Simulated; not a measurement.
# A point defect in CdTe: what the electrons do

Supercell: a = 13.60 Å, b = 13.60 Å, c = 13.60 Å, α = 60.00°, β = 60.00°, γ = 60.00°.

These are results of an electronic-structure code, DFT PBE, scalar-relativistic, plane waves, PAW, not measurements.

Core electrons are frozen (PAW), so the maps are meaningful between the atoms, not at the nuclei.

Part 1: The defect

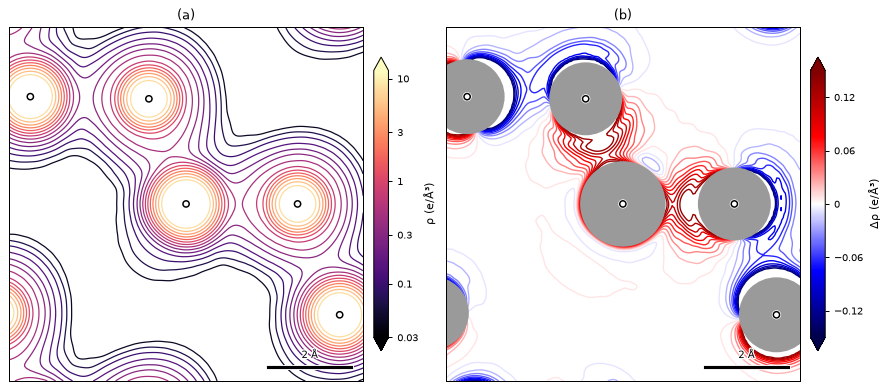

A point defect in CdTe, in a 54-site supercell (relaxed): (a) valence pseudo-density and (b) its difference from the perfect crystal, on a plane through the defect site (centre) and two of its neighbours; periodic copies of the defect may show near the edges. Circles mark nuclei; grey discs cover the cores in (b).

Host space group F-43m; k mesh 1×1×1 (Γ alone, too coarse to place levels well against the band edges), Gaussian smearing of 0.05 eV; spin-polarised. The defect started at one place with small seeded moments; other sites and spin states weren't tried.

Q: Which defect is it: interstitial H, Hf on a cadmium site or a cadmium vacancy?

A: Hf on a cadmium site: the site holds an atom whose density differs from that of its host twins. Counted by group (filled d shells left out), the cell holds 2 valence electrons more than the perfect one, and no moment.

Part 2: States near the Fermi level

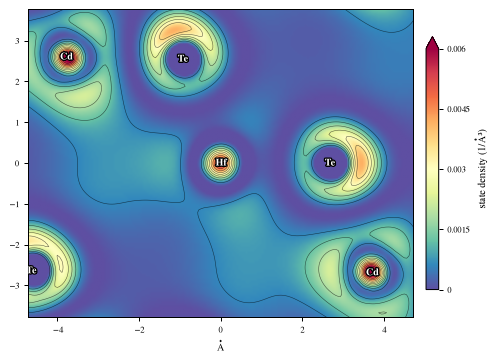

Hf on a cadmium site in CdTe (54-site supercell, relaxed). Density of the Kohn–Sham states between −0.15 and −0.09 eV from the Fermi level (set midway between the highest filled and lowest empty level), scaled to one electron: a map on a plane through the defect site (centre) and two of its neighbours; periodic copies of the defect may show near the edges.

Q: Is this a localised defect state, and where does it sit?

A: The summed density of these states is spread over much of the cell: about 10 % lies on the five atoms within 2.8 Å of the site, out of 54. Shares are sums over atomic cells sized by the Bader volumes. Projected on a minimal set of atomic orbitals, a measure other than the cells, its character is Cd 5s (65 %) and Te 5s (30 %). The window holds 2 spin-orbitals, filled. The perfect supercell's gap on this k mesh is 0.8 eV (semilocal functionals narrow gaps, and a coarse mesh can miss the band edges).

Part 3: Changing the charge

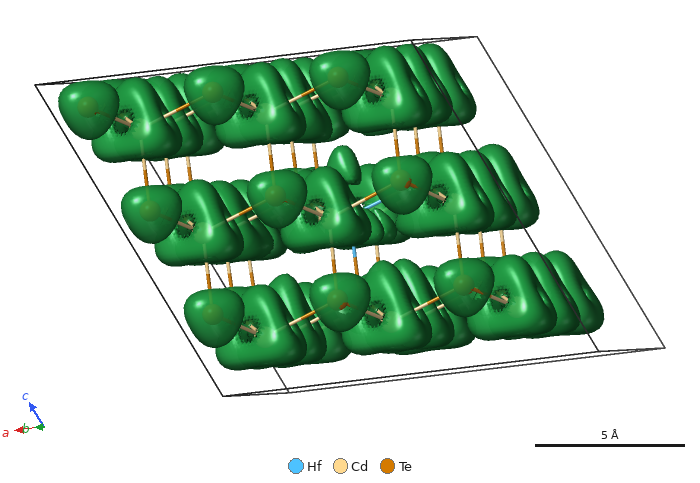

*Hf on a cadmium site in CdTe (54-site supercell, charge +1 at the neutral defect's positions). Change of density from the neutral defect, for each electron removed, positive where density is lost: green surfaces at +0.001, none at −0.001 1/Å³, in the supercell (defect at the centre) seen at an oblique angle (the regions close to the nuclei are left out). Cores are masked to 1.0 Å (Hf), 0.9 Å (Cd) and 0.9 Å (Te).*

Host space group F-43m; k mesh 1×1×1 (Γ alone, too coarse to place levels well against the band edges), Gaussian smearing of 0.05 eV; spin-polarised; the charge is compensated by a uniform background, with no correction for the cell's size. The defect started at one place with small seeded moments; other sites and spin states weren't tried.

Q: Where does the charge come from or go?

A: The map is the change of the whole density, so it holds the host's screening as well as the carrier: under 10 % of it stands above the even share that like atoms far from the site hold, and about 10 % lies on the five atoms within 2.8 Å of the site, out of 54.
Shares are sums over atomic cells sized by the Bader volumes.
Neither charge state keeps a moment in this calculation; in the one with an odd electron count both spins share partly filled bands, which isn't shown to be the ground state.
The charged cell has no gap at its Fermi level and the moment changes by less than the charge: the charge is exchanged largely with partly filled bands or levels, so in this small cell it isn't a clean charge state of the defect, whatever the isolated defect does.

Cost: 5 timed runs behind this (inputs of 54 atoms) took 12 s to 3.6 min of wall time each (median 3.2 min), on 8 threads of Arm Neoverse V2. Launch command: `dft run input.yaml --threads 8 --pin off --max-ram 16384MiB --backend cpu --events-out ev --progress --plain --runs-dir out`. The machines were shared with other jobs. The program was a development build.
